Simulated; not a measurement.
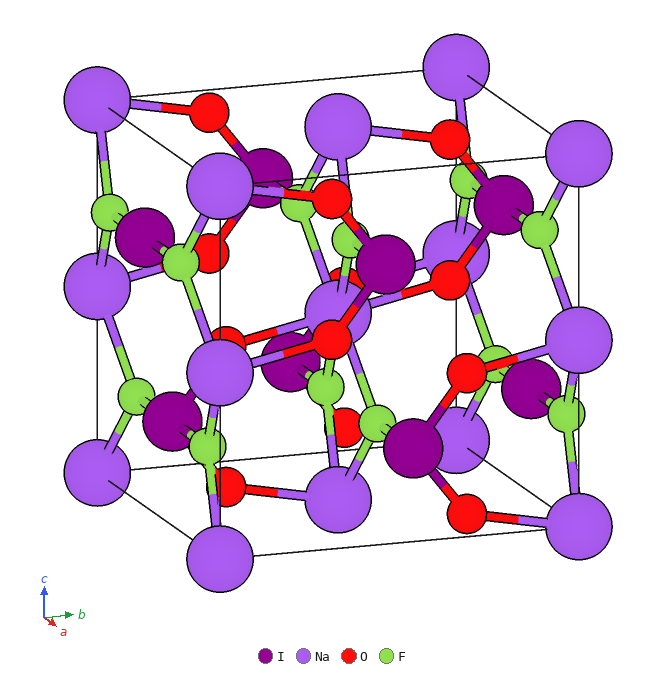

Drawn in the ball-and-stick manner and seen slightly off an axis. The edges of the conventional unit cell are marked. Cell: a = 6.98 Å, b = 7.33 Å, c = 7.41 Å, α = 90.00°, β = 90.00°, γ = 90.00°.

The model is a measured structure from the Crystallography Open Database, scaled to 102.4 % of the listed volume; its atoms and cell weren't optimised. It was run through an electronic-structure code as a DFT input.

Question: Summary of the structure:

Answer: The compound is NaIO$_{2}$F$_{2}$. It is base-centred orthorhombic, space group Cmcm (No. 63). The cell has 24 atoms, namely 4 Na, 4 I, 8 O, 8 F. Each I atom has two O and two F (about 1.8 Å to O, 2.0 Å to F) around it. About every Na there are four F and two O in a distorted octahedral arrangement (about 2.4 Å to F, 2.3 Å to O). O bonds to one I and one Na in a bent arrangement (about 1.8 Å to I, 2.3 Å to Na). The F atoms are each bonded to two Na and one I (about 2.4 Å to Na, 2.0 Å to I). With all bonds counted the structure is a three-dimensional framework. Leaving out the bonds to Na, what remains is separate IO2F2 groups.

Computational set-up: DFT, PAW plane waves, PBE, an energy cutoff of 420 eV, k-points about 0.25 Å⁻¹ apart, Fermi-Dirac smearing of 0.1 eV, no spin polarisation.

Question: What is the electronic character?

Answer: An insulator at this level, with a gap of 4.73 eV on the k-mesh.

Question: List the Bader charges.

Answer: Na +0.90 e; I +2.74 e; O -1.10 e; F -0.72 e.

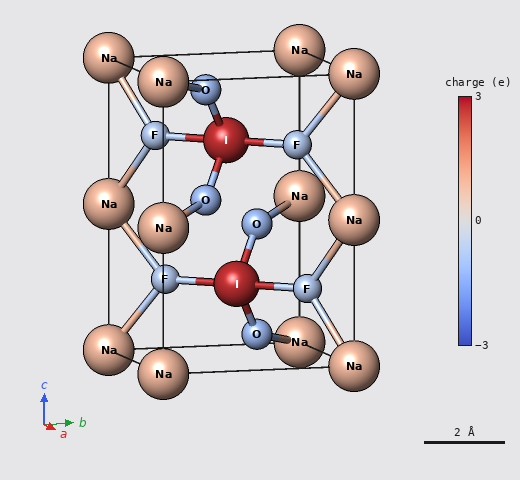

The atoms coloured by those charges. The run's cell of 12 atoms is drawn, so axes and origin can differ from the first picture.

Question: Is this the optimised geometry for these settings?

Answer: No. The largest force is 1.08 eV/Å, on I. The pressure is 4.3 GPa, so the cell would expand.

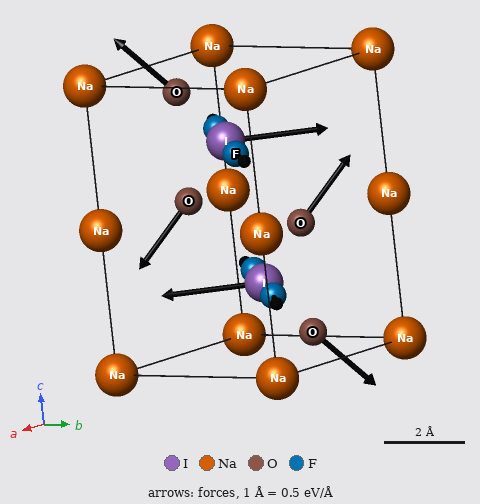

The forces as arrows. The run's cell of 12 atoms is drawn, so axes and origin can differ from the first picture.

The run behind this (12 atoms in its input) took 1.9 min on one thread (processor not recorded). The program was a development build.
